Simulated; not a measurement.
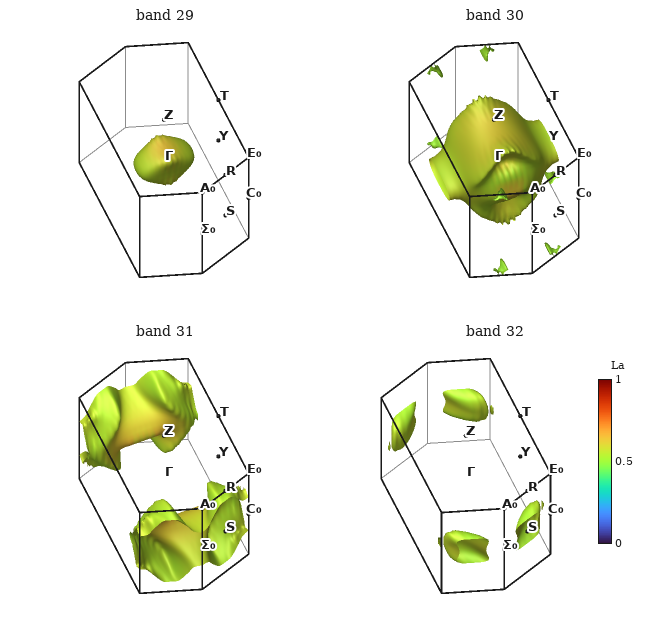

Fermi surface of LaAu in space group Cmcm, coloured by the weight of the states on La (Voronoi cells).

Level of theory: DFT PBE, scalar-relativistic, plane waves, PAW; levels and slopes on a dense k mesh at the converged density. No spin polarisation. Mesh 20×20×16, interpolated with the band slopes. Unrelaxed database geometry. The cell comes from a database of computed structures, not from a measurement.

On which elements do the states at the Fermi level lie?

Answer. Band 29: La (57 %) and Au (43 %). Band 30: La (56 %) and Au (44 %). Band 31: La (57 %) and Au (43 %). Band 32: La (56 %) and Au (44 %).

Spin-orbit coupling is left out; with La and Au it can split, shift or remove sheets.

Cost: the run behind this (4 atoms in its input) needed 3.6 min of wall time on one thread of Arm Neoverse V2, with a peak memory of 1.8 GiB. The host was shared, so the time is rough. The program was a development build.
